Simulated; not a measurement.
Run report: GaN, single-point calculation (part 1 of 2)

The run: single-point calculation of GaN (16 atoms in the cell). Method and program: DFT, PBE, plane waves, PAW, spin-polarised.

The structure derives from a Materials Project entry. Some settings of this run were made unusual or wrong on purpose. Figures and captions count atoms from 1; the log counts them from 0 in places.

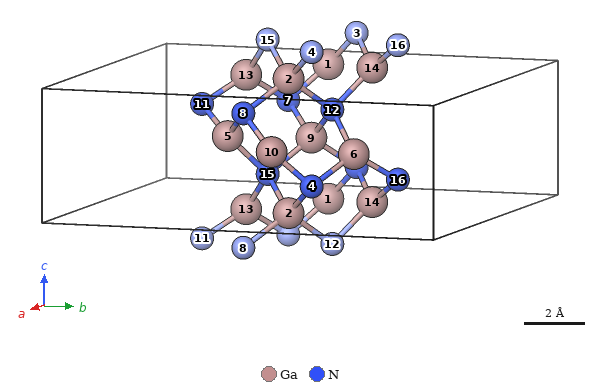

The structure as given in the input (ball-and-stick view of the cell of the calculation, with the vacuum cut short, seen slightly off an axis; neighbours outside the cell are drawn fainter; atoms are numbered from 1 in the order of the input). An atom can appear more than once, as a periodic image.

## Input
```yaml
crystal:
  lattice:
    - [15.8, 0.0, 0.0]
    - [0.0, 16.1, 0.0]
    - [0.0, 0.0, 4.5783881958]
  atoms:
    - { symbol: Ga, position: [0.3144415668, 0.5, 0.0], spin: 0.3 }
    - { symbol: Ga, position: [0.5747401674, 0.5, 0.0], spin: 0.3 }
    - { symbol: "N", position: [0.3529285095, 0.5758823888, 0.2609248249], spin: 0.3 }
    - { symbol: "N", position: [0.6470714905, 0.5758823888, 0.2390751751], spin: 0.3 }
    - { symbol: Ga, position: [0.560298514, 0.3599661882, 0.5467548513], spin: 0.3 }
    - { symbol: Ga, position: [0.560298514, 0.6400338118, 0.4532451487], spin: 0.3 }
    - { symbol: "N", position: [0.3529285095, 0.4241176112, 0.7390751751], spin: 0.3 }
    - { symbol: "N", position: [0.6470714905, 0.4241176112, 0.7609248249], spin: 0.3 }
    - { symbol: Ga, position: [0.4252598326, 0.5, 0.5], spin: 0.3 }
    - { symbol: Ga, position: [0.6855584332, 0.5, 0.5], spin: 0.3 }
    - { symbol: "N", position: [0.5, 0.2824858262, 0.75], spin: 0.3 }
    - { symbol: "N", position: [0.5, 0.571788731, 0.75], spin: 0.3 }
    - { symbol: Ga, position: [0.439701486, 0.3599661882, -0.0467548513], spin: 0.3 }
    - { symbol: Ga, position: [0.439701486, 0.6400338118, 0.0467548513], spin: 0.3 }
    - { symbol: "N", position: [0.5, 0.428211269, 0.25], spin: 0.3 }
    - { symbol: "N", position: [0.5, 0.7175141738, 0.25], spin: 0.3 }
basis:
  ecutwfc: 420
kpoints:
  mp_grid: { grid: [1, 1, 7] }
hamiltonian:
  xc: pbe
scf:
  occupations: { method: gaussian, width: 1.0 }
  lower_state_search: "off"
  max_iter: 80
output:
  forces: true
  eigenvalues: true
  stress: true
magnetization:
  spin_polarized: true
```

Run on 4 threads of Arm Neoverse V2, 24 GiB of memory available, shared host.

Launched with:
```bash
dft run input.yaml --threads 4 --pin off --max-ram 11264MiB --backend cpu --events-out ev --progress --plain --runs-dir out
```

## What the program printed
```
band count auto-derived: 117 (N_el = 144.0; filled up to band 72; 91 by the electrons, moments and atoms)
Engine: dft, aarch64-unknown-linux-gnu
Pseudopotentials: kind: paw
Pseudopotential: Ga, paw, valence charge 13, recommended cutoff 420 eV (normal), Ga.paw
Pseudopotential: N, paw, valence charge 5, recommended cutoff 420 eV (normal), N.paw
Functional definition: PBE
  parameter kappa = 0.804
  parameter beta = 0.06672455060314922
  exchange = pbe_x(kappa = kappa, mu = beta*pi^2/3)
  correlation = pbe_c(beta = beta)
Crystal: 16 atoms, lattice volume = 1164.650 Å³
Basis set: ecut = 420 eV, 22795 PW (Γ), exchange–correlation on 216×216×64 points (8 copies of the dense FFT grid, shifted against one another)
Bands: 117, of which v1, the nominal top of the filled ones, is band 72 counted from 1 (71 counted from 0)
Symmetry: 4 space group operations
Space group: P2221 (ITA 17), of the structure as read, at distance tolerance 1.1e-4 Å
Magnetic group: BNS 17.7 (UNI 105), of the structure as read, at distance tolerance 1.1e-4 Å
k-points: 4 of 7
Non-local potential: Ga, projectors of the file, l = 0: 2, l = 1: 2, l = 2: 3, l = 3: 1
Non-local potential: N, projectors of the file, l = 0: 2, l = 1: 2, l = 2: 1
PAW form: soft (Blöchl's): semilocal exchange-correlation on the pseudo side does not see the compensation charge
PAW one-centre angular grid: Ga, 590 points (default); XC on 64 Gauss nodes
PAW one-centre angular grid: N, 110 points (default); XC on 64 Gauss nodes
Initial density: superposition of atomic densities (neutral atoms: chi_scale 0, normalization atom)
Starting moments: Σ|m| = 4.8 μB on 16 of 16 sites
Initial wavefunctions: pseudopotential atomic-orbital guess
Functional: x = pbe(κ = 0.804, μ = 0.2195149727645171), c = pbe(β = 0.06672455060314922)
SCF iter   1: F=—  HF=-33349.336087 eV  |F-HF|=—  |Δ(HF+E_count)|=         —  Δρ=4.13e-2 (↑3.13e-2 ↓4.13e-2)  dr2=8.22e1  dr2_m=1.78e0  M=0.038 μB ∫|m|=0.536 μB  β_m=0.30  ethr=3.10e-3  ⟨swp⟩=7.0  Hψ=4396  notcnv=0
preconditioner: auto → Resta (q_TF=auto, 1.926 Å⁻¹)  ε∞=1.6  [insulator: Δε(μ)=2.460 eV  Ē_g=17.447 eV  σ=1.000 eV  W_gap=0.90  n_scr=142 (ndim 8)  ℏωp=13.1 eV  f_vac=0.730  D(μ)=0.25/eV (n_scr^D=0)  ε∞_Penn≈1.6  vacuum switching on, ρ_ref=2.2e-2 e/Å³]
spin=Collinear: Resta preconditioning applied to the charge; magnetization (m = ρ↑ − ρ↓) channel mixes plain (no charge-response kernel on spin).
SCF iter   2: F=—  HF=-33330.651611 eV  |F-HF|=—  |Δ(HF+E_count)|=    1.87e1  Δρ=1.70e-2 (↑1.41e-2 ↓1.70e-2)  dr2=1.25e1  dr2_m=8.51e-1  M=0.432 μB ∫|m|=0.632 μB  β_m=0.30  ethr=3.10e-3  ⟨swp⟩=3.0  Hψ=1914  notcnv=0  defer=196
preconditioner: auto → LDOS  [metal: Δε(μ)=0.104 eV  Ē_g=17.248 eV  σ=1.000 eV  W_gap=0.06  n_scr=142 (ndim 8)  ℏωp=13.1 eV  f_vac=0.740  D(μ)=4.25/eV (n_scr^D=12)]
spin=Collinear: LDOS preconditioning applied to the charge; magnetization (m = ρ↑ − ρ↓) channel mixes plain (no charge-response kernel on spin).
SCF iter   3: F=—  HF=-33329.552210 eV  |F-HF|=—  |Δ(HF+E_count)|=    1.10e0  Δρ=1.08e-2 (↑8.48e-3 ↓1.08e-2)  dr2=3.19e0  dr2_m=4.32e-1  M=0.319 μB ∫|m|=0.525 μB  β_m=0.30  ethr=3.10e-3  ⟨swp⟩=1.9  Hψ=1112  notcnv=0  defer=165
SCF iter   4: F=—  HF=-33329.047846 eV  |F-HF|=—  |Δ(HF+E_count)|=   5.04e-1  Δρ=5.64e-3 (↑5.64e-3 ↓5.22e-3)  dr2=3.60e-1  dr2_m=2.20e-1  M=0.268 μB ∫|m|=0.443 μB  β_m=0.30  ethr=2.22e-3  ⟨swp⟩=2.0  Hψ=849  notcnv=0  defer=165
SCF iter   5: F=—  HF=-33329.057889 eV  |F-HF|=—  |Δ(HF+E_count)|=   1.00e-2  Δρ=3.75e-3 (↑3.14e-3 ↓3.75e-3)  dr2=8.13e-2  dr2_m=1.14e-1  M=0.207 μB ∫|m|=0.366 μB  β_m=0.30  ethr=2.50e-4  ⟨swp⟩=2.0  Hψ=1156  notcnv=0  defer=162
SCF iter   6: F=—  HF=-33329.081123 eV  |F-HF|=—  |Δ(HF+E_count)|=   2.32e-2  Δρ=2.52e-3 (↑2.26e-3 ↓2.52e-3)  dr2=6.78e-3  dr2_m=5.93e-2  M=0.185 μB ∫|m|=0.321 μB  β_m=0.30  ethr=5.65e-5  ⟨swp⟩=2.0  Hψ=891  notcnv=0  defer=162
SCF iter   7: F=—  HF=-33329.095299 eV  |F-HF|=—  |Δ(HF+E_count)|=   1.42e-2  Δρ=1.72e-3 (↑1.72e-3 ↓1.71e-3)  dr2=8.50e-4  dr2_m=3.13e-2  M=0.164 μB ∫|m|=0.281 μB  β_m=0.30  ethr=4.71e-6  ⟨swp⟩=2.5  Hψ=1265  notcnv=0  defer=162
Mixer restart at iter 7: flushing history
spin-set hold released at iteration 7 (site moments contracting): the magnetisation degrees of freedom join the quasi-Newton model from the next iteration; the mixer history was flushed
SCF iter   8: F=—  HF=-33329.099184 eV  |F-HF|=—  |Δ(HF+E_count)|=   3.89e-3  Δρ=1.26e-3 (↑1.26e-3 ↓1.26e-3)  dr2=3.49e-4  dr2_m=1.68e-2  M=0.145 μB ∫|m|=0.246 μB  β_m=0.65  ethr=5.90e-7  ⟨swp⟩=2.0  Hψ=966  notcnv=0  defer=162
SCF iter   9: F=—  HF=-33329.105168 eV  |F-HF|=—  |Δ(HF+E_count)|=   5.98e-3  Δρ=2.22e-4 (↑2.16e-4 ↓2.22e-4)  dr2=5.59e-5  dr2_m=4.99e-4  M=0.080 μB ∫|m|=0.122 μB  β_m=0.82  ethr=2.42e-7  ⟨swp⟩=3.0  Hψ=1495  notcnv=0  defer=162
SCF iter  10: F=—  HF=-33329.105960 eV  |F-HF|=—  |Δ(HF+E_count)|=   7.92e-4  Δρ=1.58e-4 (↑1.54e-4 ↓1.58e-4)  dr2=9.49e-5  dr2_m=2.36e-4  M=0.060 μB ∫|m|=0.085 μB  β_m=0.91  ethr=3.88e-8  ⟨swp⟩=3.1  Hψ=1833  notcnv=0  defer=149
SCF iter  11: F=—  HF=-33329.106331 eV  |F-HF|=—  |Δ(HF+E_count)|=   3.71e-4  Δρ=9.85e-5 (↑7.99e-5 ↓9.85e-5)  dr2=7.68e-5  dr2_m=7.08e-5  M=0.033 μB ∫|m|=0.044 μB  β_m=0.96  ethr=3.88e-8  ⟨swp⟩=3.0  Hψ=1663  notcnv=0  defer=150
SCF iter  12: F=—  HF=-33329.106446 eV  |F-HF|=—  |Δ(HF+E_count)|=   1.15e-4  Δρ=5.10e-5 (↑5.10e-5 ↓4.68e-5)  dr2=4.94e-5  dr2_m=1.68e-5  M=0.013 μB ∫|m|=0.021 μB  β_m=0.98  ethr=3.88e-8  ⟨swp⟩=3.0  Hψ=1389  notcnv=0  defer=150
SCF iter  13: F=—  HF=-33329.106477 eV  |F-HF|=—  |Δ(HF+E_count)|=   3.04e-5  Δρ=2.86e-5 (↑2.86e-5 ↓2.25e-5)  dr2=1.13e-5  dr2_m=4.49e-6  M=0.006 μB ∫|m|=0.010 μB  β_m=0.99  ethr=3.43e-8  ⟨swp⟩=2.5  Hψ=1335  notcnv=0  defer=150
SCF iter  14: F=—  HF=-33329.106483 eV  |F-HF|=—  |Δ(HF+E_count)|=   6.89e-6  Δρ=1.16e-5 (↑7.65e-6 ↓1.16e-5)  dr2=3.53e-6  dr2_m=2.62e-7  M=0.001 μB ∫|m|=0.002 μB  β_m=0.78  ethr=7.86e-9  ⟨swp⟩=3.0  Hψ=1400  notcnv=0  defer=152
iter 15 did not close the SCF: its close was put off for a magnetic moment that had not settled (scf_convergence_deferred on its scf_iter line)
SCF iter  15: F=-33329.106486 eV  HF=-33329.106485 eV  |F-HF|=2.53e-7  |Δ(HF+E_count)|=   1.92e-6  Δρ=1.33e-6 (↑1.27e-6 ↓1.33e-6)  dr2=3.57e-8  dr2_m=9.65e-9  M=0.000 μB ∫|m|=0.000 μB  β_m=0.76  ethr=6.94e-11  ⟨swp⟩=20.8  Hψ=6948  notcnv=0
iter 16 did not close the SCF: its close was put off for a magnetic moment that had not settled (scf_convergence_deferred on its scf_iter line)
SCF iter  16: F=-33329.106486 eV  HF=-33329.106486 eV  |F-HF|=5.19e-8  |Δ(HF+E_count)|=   2.34e-7  Δρ=6.33e-7 (↑5.57e-7 ↓6.33e-7)  dr2=8.76e-9  dr2_m=2.01e-9  M=-0.000 μB ∫|m|=0.000 μB  β_m=0.70  ethr=2.48e-11  ⟨swp⟩=6.8  Hψ=3975  notcnv=0
iter 17 did not close the SCF: its close was put off for a magnetic moment that had not settled (scf_convergence_deferred on its scf_iter line)
SCF iter  17: F=-33329.106486 eV  HF=-33329.106486 eV  |F-HF|=8.24e-9  |Δ(HF+E_count)|=   5.51e-8  Δρ=2.35e-7 (↑2.35e-7 ↓2.10e-7)  dr2=3.46e-10  dr2_m=4.73e-10  M=-0.000 μB ∫|m|=0.000 μB  β_m=0.84  ethr=6.08e-12  ⟨swp⟩=5.2  Hψ=3333  notcnv=0
SCF iter  18: F=-33329.106486 eV  HF=-33329.106486 eV  |F-HF|=5.82e-11  |Δ(HF+E_count)|=   8.93e-9  Δρ=9.17e-8 (↑8.05e-8 ↓9.17e-8)  dr2=1.24e-10  dr2_m=5.16e-11  M=-0.000 μB ∫|m|=0.000 μB  ethr=1.00e-12  ⟨swp⟩=4.0  Hψ=2875  notcnv=0
WARN: the starting moments were not kept: the SCF closed with an absolute magnetisation of 2.4e-5 μB, where they sum to 4.8 μB in size (16 sites). That is at most 0.1 of that sum. Measured as dr2_m measures the in/out step, that magnetisation stands 2.6e-11 eV from none, at or under the dr2_threshold of 1.0e-7 eV: it is no larger than a step whose dr2_m would equal this threshold. The system may hold no moment; this SCF shows only that its start led to no more than that. To try another start: raise the starting moments (crystal.atoms[].spin, magnetization.per_species, magnetization.initial_magnetization, or on a non-collinear deck that types none of these the spinor_matrix: blocks that start its atoms; where the total moment is fixed, keep their sum and leave initial_magnetization as it is; typed ones take the place of any that the run laid by itself, positive ones on a crystal's lanthanoids without a Hubbard term where scf.initial_density.shell_occupations: [] is typed) or, if the notice of its spin-set hold's release reads "site moments contracting" or "site moments show no strong build", lengthen the hold (scf.mixing.spin_hold: { on: { confirm: 4 } }). Each may lead to a state that holds a moment. A second SCF, from the converged charge density, with the starting moments and any scf.initial_density.shell_occupations laid on it anew, would have followed, and was not run: the deck does not ask for one (magnetization.retry_lost_moments is false, the default). To let it run, set magnetization.retry_lost_moments: true and run the deck again, where that key's refused combinations let it; where memory then withholds it, that run's warning says so.
SCF 1 converged in 18 iterations: F = -33329.106486 eV  dr2 = 1.24e-10
  greatest PAW one-centre occupation: 0.996 electrons in one spin orbital (limit 2), on the Ga atom at site 0 (counted from 0), in its partial waves of l = 2
```

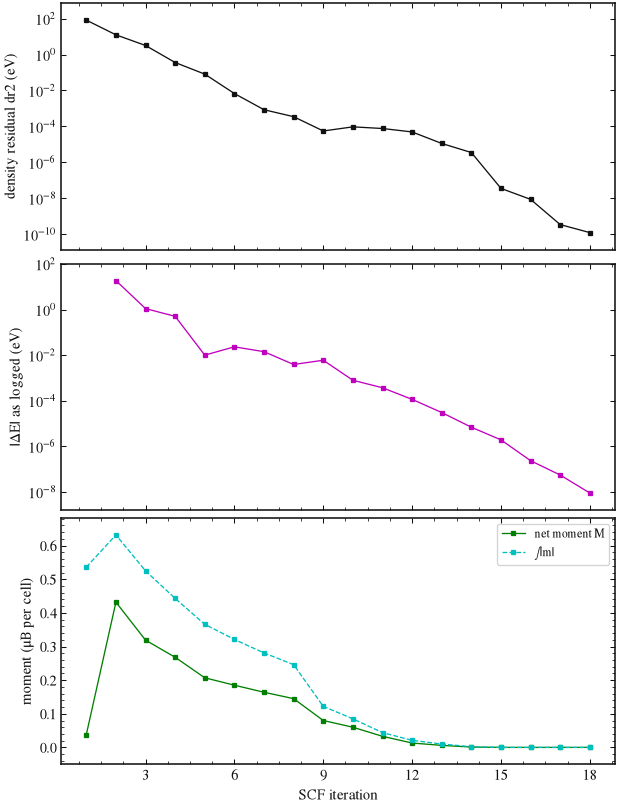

Convergence of the self-consistent field: density residual dr2, size of the energy change and magnetic moment against the SCF iteration. The residual falls almost steadily, with no more than small rises. The net moment starts and ends at 0.0 μB per cell, and ∫|m| falls to zero.

```
SCF converged after 18 iterations
Magnetization: -0.0000 μB (72.0000 up, 72.0000 down)
Absolute magnetization: 0.0000 μB (∫|ρ↑−ρ↓|, with the PAW one-centre terms)
Spin contamination: 0.0000 ħ² per cell (⟨S²⟩ above its minimum at these occupations)
Per-site moments (μB) at R_I (Å): [(-3.9421262155807985e-7, 0.748144683199127), (-1.7750532378207944e-8, 0.8246638876271943), (-5.058048792542251e-7, 0.748144683199127), (-5.058048792290674e-7, 0.7481446831991272), (1.5130048002047784e-8, 0.7527029438611668), (1.5130047921102407e-8, 0.7527029438611673), (-5.058048792701804e-7, 0.748144683199127), (-5.058048792621155e-7, 0.7481446831991272), (-1.775053232484214e-8, 0.8246638876271946), (-3.942126215238594e-7, 0.7481446831991272), (-1.4048539510802103e-7, 0.7527029438611668), (6.440300586648024e-7, 0.8209542970825723), (1.513004779577818e-8, 0.7527029438611668), (1.5130047981281653e-8, 0.7527029438611675), (6.440300586204121e-7, 0.8209542970825728), (-1.4048539514428985e-7, 0.7527029438611673)]
Free energy (F): -33329.106486 eV
Harris-Foulkes:  -33329.106486 eV  (|F-HF|=5.82e-11)
Internal energy: -33327.534512 eV  (E = F + TS)
E sigma→0 (E₀):  -33328.320499 eV
```

The run behind this (16 atoms in its input) needed 83 s (wall time) on 4 threads of Arm Neoverse V2. The machine was shared, so the time is rough. The program was a development build.
